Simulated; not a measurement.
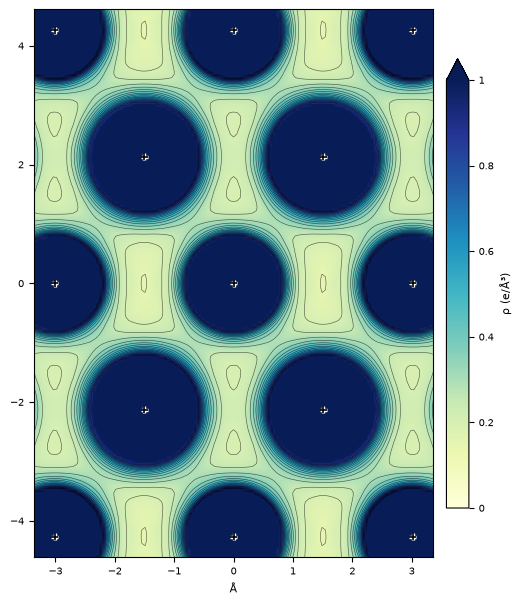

The valence electron density on a plane through atoms (crosses mark nuclei in the plane).

These are results of an electronic-structure code, DFT PBE, scalar-relativistic, plane waves, PAW, not measurements.

Candidates:
A. CuPd, a = 3.01 Å, b = 3.01 Å, c = 3.01 Å, α = 90.00°, β = 90.00°, γ = 90.00°. Space group Pm-3m; computed without spin polarisation.
B. MgAu, a = 3.20 Å, b = 3.20 Å, c = 3.20 Å, α = 90.00°, β = 90.00°, γ = 90.00°. Space group Pm-3m; changed on purpose from its base cell (volume × 0.91); computed pressure about 10 GPa in this cell; computed without spin polarisation.
C. LaSe, a = 6.11 Å, b = 6.11 Å, c = 6.11 Å, α = 90.00°, β = 90.00°, γ = 90.00°. Space group Fm-3m; computed without spin polarisation.

> Which system is this?

Candidate A: CuPd on the (101) plane of the conventional cell, which holds Cu and Pd. Cu–Pd (2.61 Å): the density is about 0.3 e/Å³ at the midpoint.

Wall times with 2 atoms in the input: PBE single point (2 runs), 5.2 to 26 s each; PBE cell relaxation, 24 s. They ran on one thread of Arm Neoverse V1 (where recorded). Each time covers all that its run computed. Some hosts were shared, and the program was a development build.
